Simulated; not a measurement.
MnV: several calculations on one system

### Relaxation

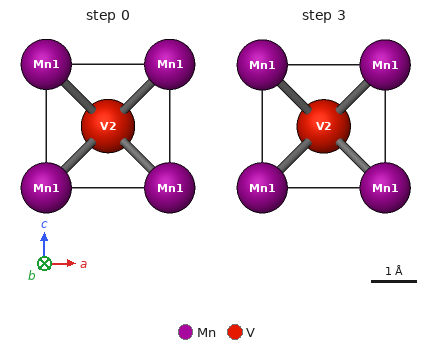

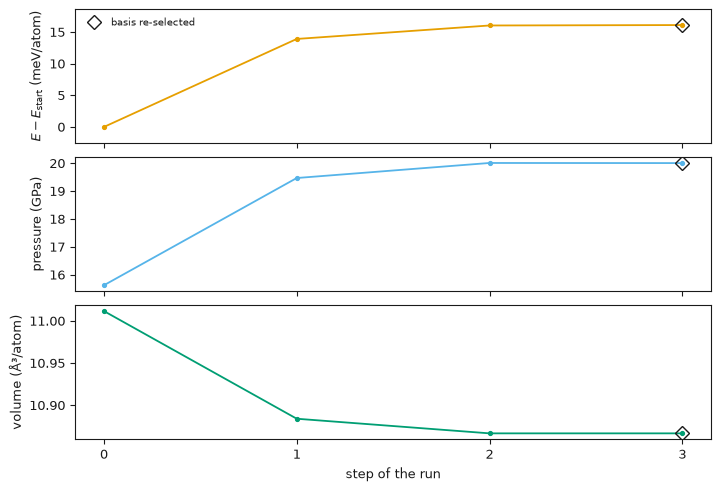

First and last geometry of a relaxation of a crystal of MnV (set up in Pm-3m), with the history of the run. A ball-and-stick model of the cell of the calculation, seen along the b axis.

Case: relaxed at 20 GPa.

Method: DFT r2SCAN, scalar-relativistic, plane waves, PAW. Set-up: plane-wave cutoff 500 eV; k-point mesh 16 × 16 × 16; occupations gaussian; smearing width 0.1 eV; target pressure 20 GPa; collinear spin; cell and atoms relaxed; force threshold 0.008 eV/Å; at most 50 steps.

Read the history and describe the run.

Answer. It converged. Over 2 accepted moves (3 points after the start) the energy rises by 16.1 meV per atom. With the target pressure of 20 GPa, the enthalpy E + pV changes by −2.0 meV per atom. All forces vanish by symmetry, so only the cell relaxes. Pressure: 15.62 GPa at the start and 20.01 GPa at the end. The SCF was repeated once at an unchanged geometry on a basis and grid sized afresh for the cell, which shifted the energy by 0.1 meV per atom at most. The atoms keep their places relative to the cell (all moves are under 0.005 Å). The volume changes by −1.3 %, with a = b = c 2.803 → 2.791 Å (−0.4 %). Among the contacts that change: V2–V2 2.803 → 2.791 Å, Mn1–V2 2.427 → 2.417 Å. The space group stays Pm-3m (No. 221). The program noted that the starting moments weren't kept.

### Relaxation

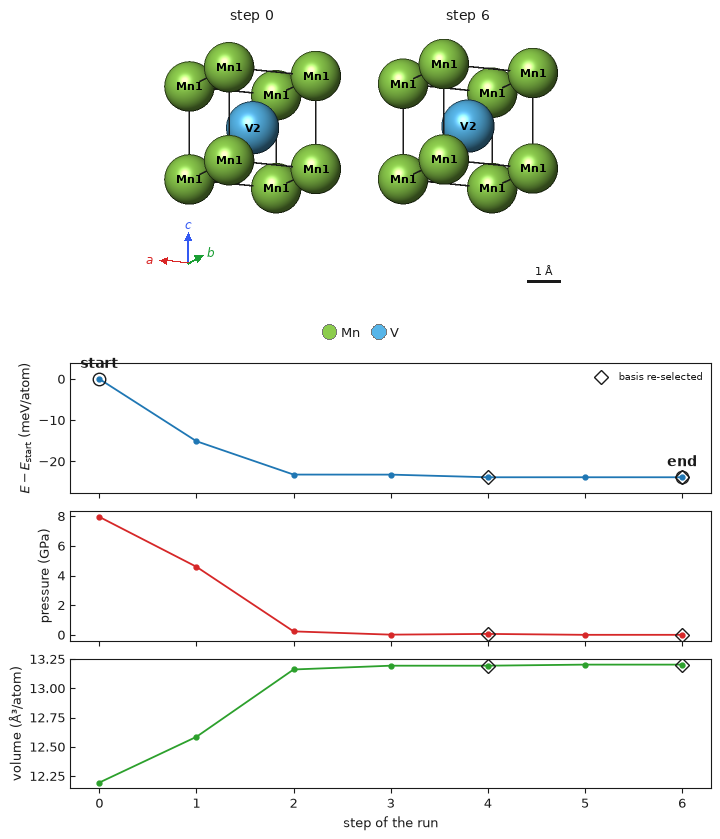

First and last geometry of a relaxation of crystalline MnV (set up in Pm-3m), with the history of the run. Style: spheres-only. Shown: the cell of the calculation, from a free direction.

All numbers below come from an electronic-structure code, DFT r2SCAN, scalar-relativistic, plane waves, PAW.

The input:
```yaml
crystal:
  lattice:
    - [2.9, 0.0, 0.0]
    - [0.0, 2.9, 0.0]
    - [0.0, 0.0, 2.9]
  atoms:
    - { symbol: Mn, position: [0.0, 0.0, 0.0], spin: 2.31 }
    - { symbol: V, position: [0.5, 0.5, 0.5], spin: -1.73 }
basis:
  ecutwfc: 500
kpoints:
  mp_grid: { grid: [14, 14, 14] }
hamiltonian:
  xc: r2scan
scf:
  occupations: { method: gaussian, width: 0.1 }
output:
  forces: true
  stress: true
  eigenvalues: true
  populations: true
magnetization:
  spin_polarized: true
relax:
  adjacent_minimum: "off"
  f_tol: 0.005
  max_steps: 80
  cell: { stress_tol: 0.05 }
```

Launched with:
```bash
dft run input.yaml --threads 1 --pin off --max-ram 2560MiB --backend cpu --events-out ev --progress --plain --runs-dir out
```

> What do the curves and the structures tell?

It converged. The atoms keep their places relative to the cell (all moves are under 0.005 Å). Cell: a = b = c 2.900 → 2.978 Å (+2.7 %). Volume +8.3 %. Some distances before and after: V2–V2 2.900 → 2.978 Å, Mn1–V2 2.511 → 2.579 Å. The space group stays Pm-3m (No. 221). The energy falls by 23.8 meV per atom in 4 accepted moves (6 points after the start). All forces vanish by symmetry, so only the cell relaxes. Pressure: 7.96 GPa at the start and 0.00 GPa at the end. At 2 points the geometry stayed and the basis and grid were re-selected for the new cell (energy shift of 0.6 meV per atom at most each time).

### A change

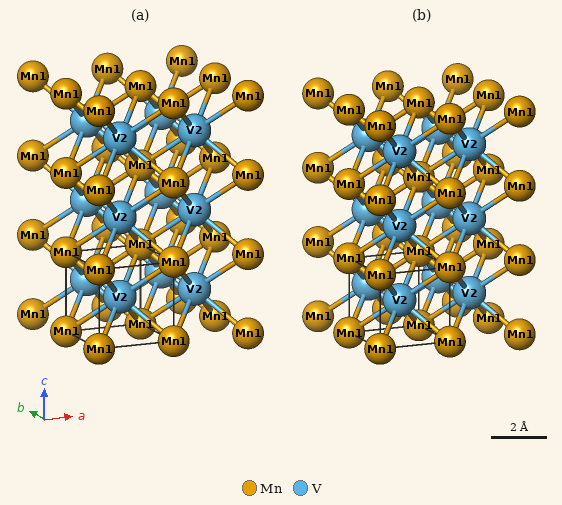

Left: solid MnV (set up in Pm-3m). Right: the same structure after one change, at the same scale. A ball-and-stick model of the cell of the calculation, repeated 2 × 2 × 3 with one cell outlined, seen slightly off an axis.

Computed with DFT r2SCAN, scalar-relativistic, plane waves, PAW. Settings: plane-wave cutoff 500 eV; occupations gaussian; smearing width 0.1 eV; collinear spin. The k-mesh is chosen for each cell (14×14×14, 16×16×16).

The crystal is put under a hydrostatic pressure of 20 GPa. Cell and atoms are relaxed at that pressure.

**And its effect?**

Energy change: +124 meV per atom. (The two runs use different k-meshes.) Pressure: 0.0 GPa before, 20.0 GPa after. The absolute magnetisation per cell goes from 5.14 to 0.00 μB (net moment 0.25 and 0.00 μB). The volume changes by −17.7 %, with a = b = c 2.978 → 2.791 Å (−6.3 %). No atom moves by more than 0.005 Å relative to the cell. Near-neighbour distances before and after: Mn–V 2.579 → 2.417 Å. The space group stays Pm-3m (No. 221).

### Series

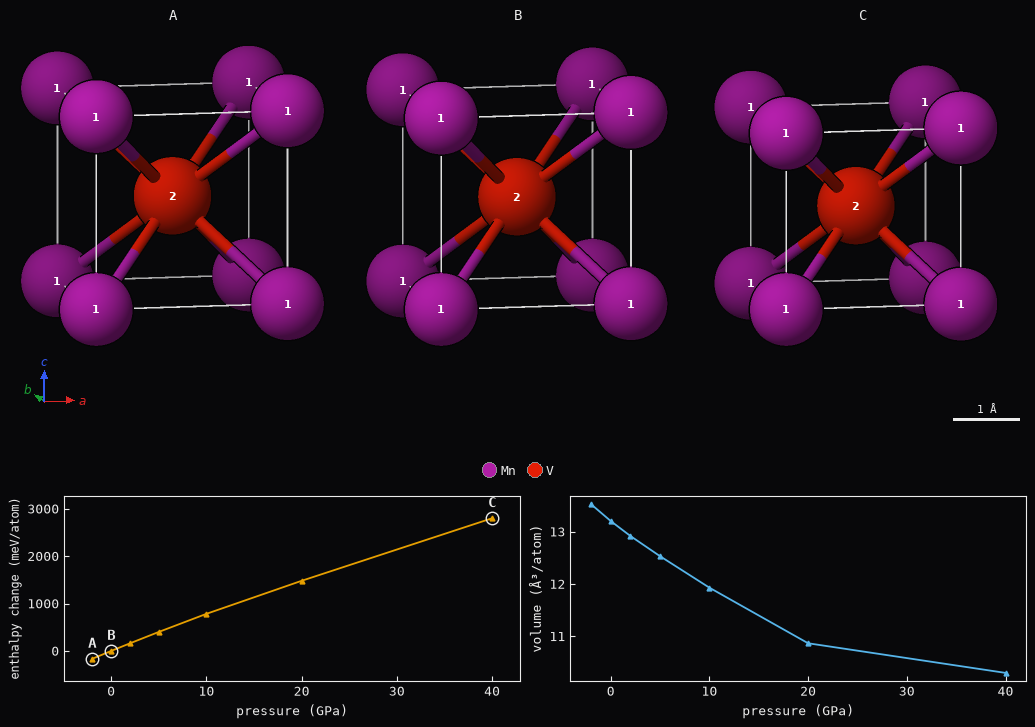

Members of a series of calculations on solid MnV (set up in Pm-3m), marked on the first curve. A ball-and-stick model of the cell of the calculation, seen slightly off an axis.

These are results of DFT r2SCAN, scalar-relativistic, plane waves, PAW, not measurements. Settings: plane-wave cutoff 500 eV; occupations gaussian; smearing width 0.1 eV; collinear spin. The k-mesh is chosen for each cell (14×14×14, 16×16×16).

### How does the crystal respond to pressure?

The structure is relaxed at several pressures. A (pressure −2.0 GPa): enthalpy change −167 meV/atom, volume 13.53 Å³ per atom. B (pressure 0.0 GPa): enthalpy change 0.0 meV/atom, volume 13.20 Å³ per atom. C (pressure 40.0 GPa): enthalpy change 2800 meV/atom, volume 10.30 Å³ per atom. The rest compares A with C. The drawn cell changes as follows: a = b = c 3.002 → 2.741 Å (−8.7 %); the volume changes by −23.8 %. Some distances before and after: Mn–V 2.600 → 2.374 Å.

Time and hardware: 8 of the runs behind this (inputs of 2 atoms) needed 47 s to 3.3 min of wall time each (median 1.8 min), on one thread of Arm Neoverse V1 or Arm Neoverse V2. The hosts were shared, and the program was a development build.
